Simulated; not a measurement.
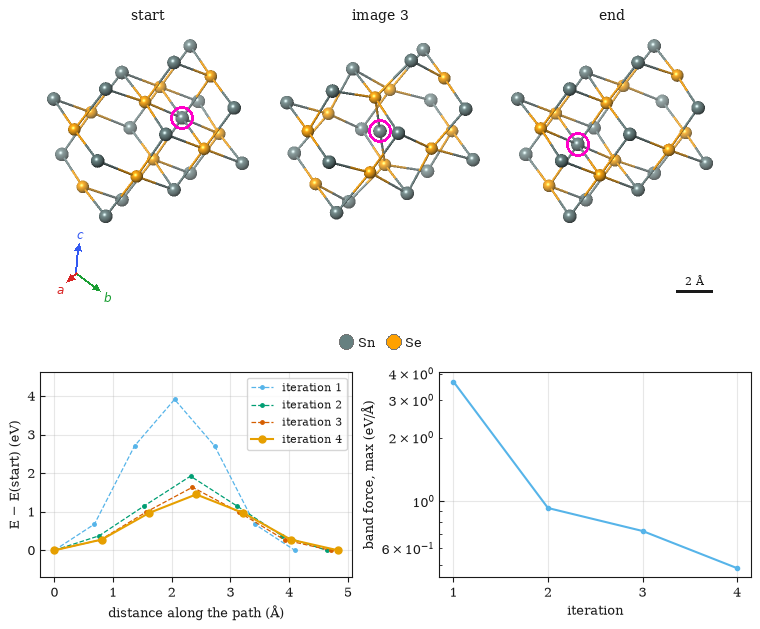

NEB run on a defect cell of composition Sn7Se8 with a Sn vacancy (15 atoms in the cell). Images are numbered from 0 (start) to 6 (end). The plot follows the band through its iterations. Style: ball-and-stick. Shown: the atoms within 5.7 Å of the middle of the path, slightly off an axis. The moving atom is ringed, with any periodic copies. Bonds to atoms that aren't drawn are left out.

Theory: DFT PBE+D3(BJ), scalar-relativistic, plane waves, PAW. Run with plane-wave cutoff 420 eV; k-point mesh 4 × 4 × 4; Gaussian smearing 0.05 eV; 5 movable images; climbing image; force threshold 0.05 eV/Å; iteration limit 60.

How did the profile develop, and is the result final?

Answer. The result isn't final. The run hit its time limit after 4 iterations, unconverged. The largest component of the band force went from 3.7 to 0.48 eV/Å. The barrier read from it is provisional: over the last two iterations the highest image moved from 1.92 eV to 1.45 eV. The first iteration put the highest image at 3.91 eV. The barrier is about 1.45 eV in both directions, with image 3 at the top; the ends have the same energy.

Limits of the set-up: the periodic images lie only 8.4 Å apart, so the values are limited by the cell's size.

The PBE+D3(BJ) path search behind this (15 atoms in its input) was stopped at its time limit after 27 min of wall time on 4 threads of Arm Neoverse V2, with a peak memory of 6.4 GiB. The command was `dft run input.yaml --threads 4 --pin off --max-ram 9216MiB --backend cpu --events-out ev --progress --plain --runs-dir out`. The host was shared with other jobs. The program was a development build.
